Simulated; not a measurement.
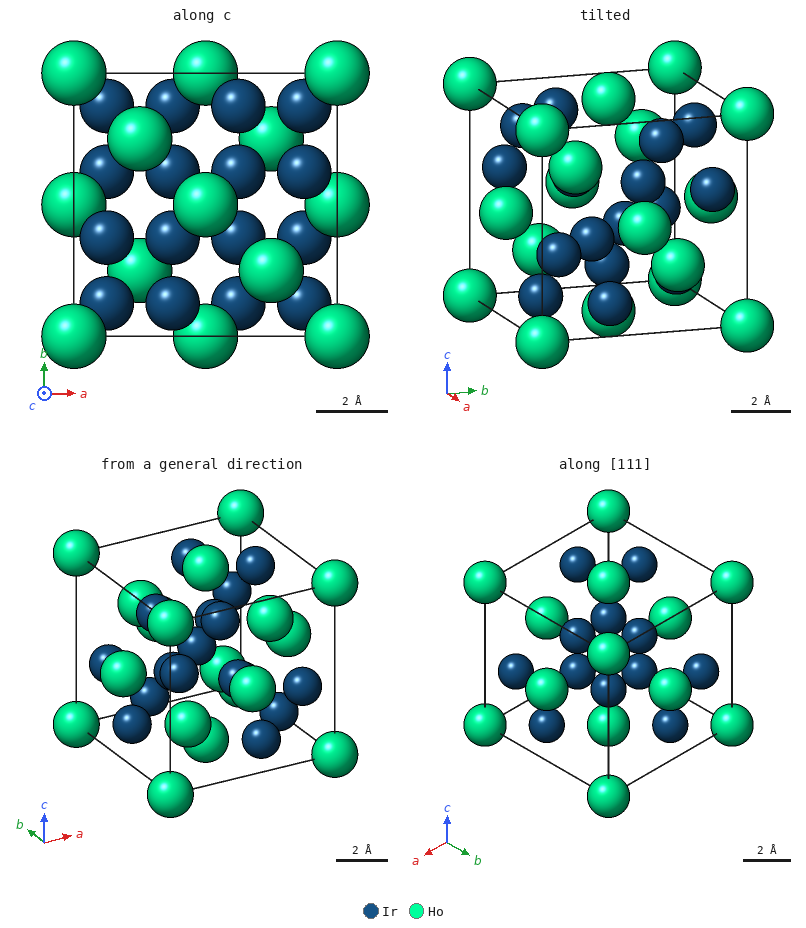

Drawn in the spheres-only manner and seen along the c axis, slightly off an axis, from a general direction and along [111]. Lines trace the edges of the conventional unit cell.

The lattice constants are a = 7.455 Å, b = 7.455 Å, c = 7.455 Å, α = 90.00°, β = 90.00°, γ = 90.00°.

What is the formula unit?

HoIr2. The cell holds 8 Ho, 16 Ir, counting shared atoms by their share.

Give the crystal system and centring.

Face-centred cubic.

What space-group symmetry does the structure have?

Fd-3m (No. 227), with Ir on 16d and Ho on 8a.

The structure is a structure as deposited in the Crystallography Open Database, scaled to 98.6 % of the listed volume; no relaxation was done. It was the input of a calculation with the program.

At this level of theory the cell isn't at rest (compressed, at 10 GPa), so its distances can differ from those at equilibrium, the more so the softer the solid.

Run time: the run behind this (12 atoms in its input) took 12 min of wall time on 2 threads (processor not recorded). The program was a development build.
